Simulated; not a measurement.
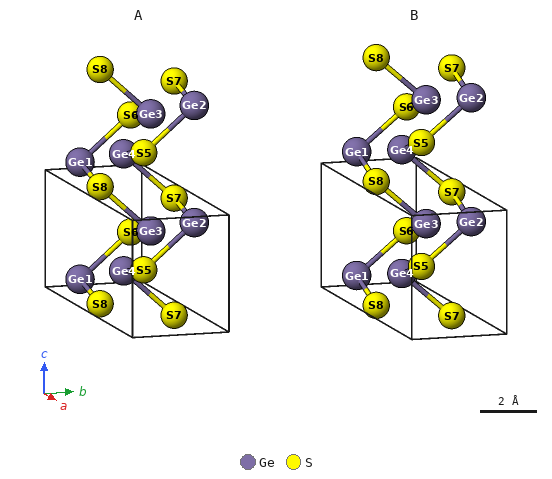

Two geometries of solid GeS (set up in Pnma), drawn at one scale. One is the start of a relaxation, the other its converged end. The picture is a ball-and-stick view of the cell of the calculation, repeated 1 × 1 × 2 with one cell outlined, seen slightly off an axis.

Level of theory: DFT r2SCAN, scalar-relativistic, plane waves, PAW. (plane-wave cutoff 500 eV; k-point mesh 4 × 8 × 6; occupations gaussian; smearing width 0.02 eV; no spin polarisation; cell and atoms relaxed; force threshold 0.005 eV/Å; at most 80 steps)

> Which of the two is the end point?

Structure B is the relaxed one. Over 7 accepted moves (8 points after the start) the energy falls by 28.1 meV per atom. Largest force component: 0.55 eV/Å at the start, 0.0027 eV/Å at the end. The pressure goes from −0.85 to 0.01 GPa. The SCF was repeated once at an unchanged geometry on a basis and grid sized afresh for the cell, which shifted the energy by 0.4 meV per atom at most. The largest moves relative to the cell, 0.16 Å, are those of Ge1, Ge2, Ge3 and Ge4. Ge4 goes roughly along [1 0 −3]. Largest moves by element: Ge 0.16 Å, S 0.09 Å. The drawn cell changes as follows: a 10.440 → 10.832 Å (+3.8 %), b 3.650 → 3.590 Å (−1.7 %), c 4.300 → 4.547 Å (+5.7 %); the volume changes by +7.9 %. Some distances before and after: Ge1–S6 2.497 → 2.420 Å, Ge1–S8 2.457 → 2.440 Å. Bond angles that change, for instance: Ge2–S7–Ge4 103.8° → 107.5°, S5–Ge2–S7 91.0° → 93.8°. The space group stays Pnma (No. 62). The run took 2.2 min on 4 threads of Intel(R) Xeon(R) Platinum 8259CL CPU @ 2.50GHz (Skylake/Cascade Lake), with other jobs on the host, peak memory 1.2 GiB.

Limits of the set-up: without a dispersion correction the spacing of layers or molecules that only dispersion holds together is unreliable.
